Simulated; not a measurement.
Here is a crystal structure:

```
CELL_PARAMETERS angstrom
10.44255 0.00000 0.00000
0.00000 3.81787 0.00000
-1.34230 0.00000 3.57424
ATOMIC_POSITIONS crystal
Ti 0.87500 0.00000 0.62500
Ti 0.62500 0.50000 0.37500
O 0.58028 0.50000 0.83028
O 0.83028 0.50000 0.58028
O 0.41972 0.50000 0.16972
O 0.66972 0.00000 0.41972
Ti 0.37500 0.50000 0.62500
Ti 0.12500 0.00000 0.37500
O 0.08028 0.00000 0.83028
O 0.33028 0.00000 0.58028
O 0.91972 0.00000 0.16972
O 0.16972 0.50000 0.41972
```

Q: Give a crystallographic description of this input.

A: The stoichiometry is TiO$_{2}$. Symmetry: C2/m (No. 12), base-centred monoclinic lattice. The cell has 12 atoms, namely 4 Ti, 8 O. About every Ti there are six O at 1.95 to 2.01 Å. Around each O lie three Ti at 1.95 to 2.01 Å. Some metal-metal contacts may not be counted. The bonds build a three-dimensional framework.

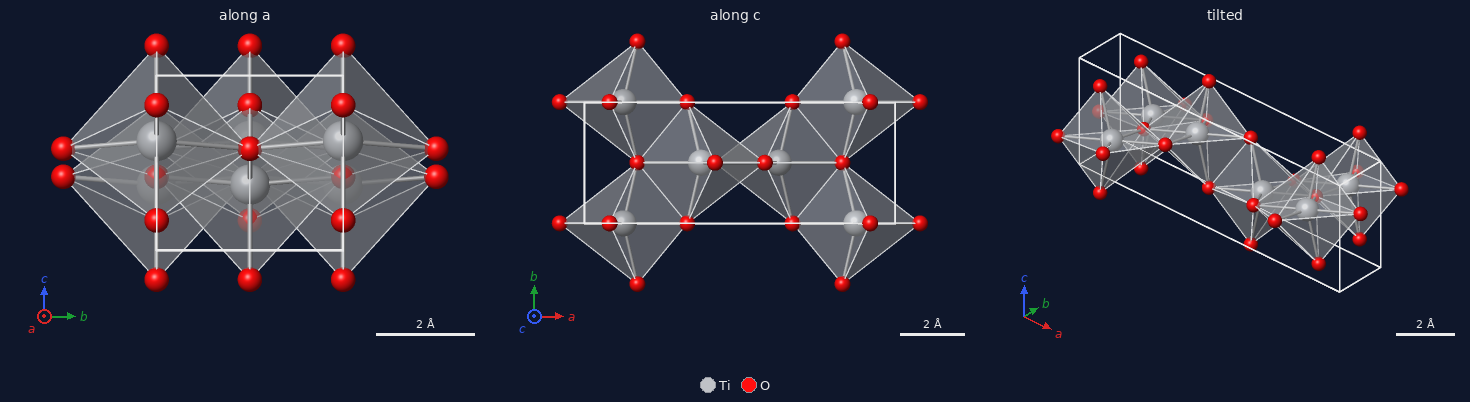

Shown here is a polyhedral view of the crystal, taken along the a axis, along the c axis and slightly off an axis. The frame is the conventional unit cell; atoms at its boundary are shown with their periodic copies. Some neighbours outside the box are added.

It derives from a structure as deposited in the Crystallography Open Database. The cell was then strained or its atoms displaced on purpose. It went into a calculation with the program.

A run of the PBE+U single point behind this (6 atoms in its input) took 25 s on one thread of Arm Neoverse V2, with a peak memory of 0.72 GiB. The command was `dft run input.yaml --threads 1 --pin off --max-ram 2560MiB --backend cpu --events-out ev --progress --plain --runs-dir out`. The host was shared, and the program was a development build.
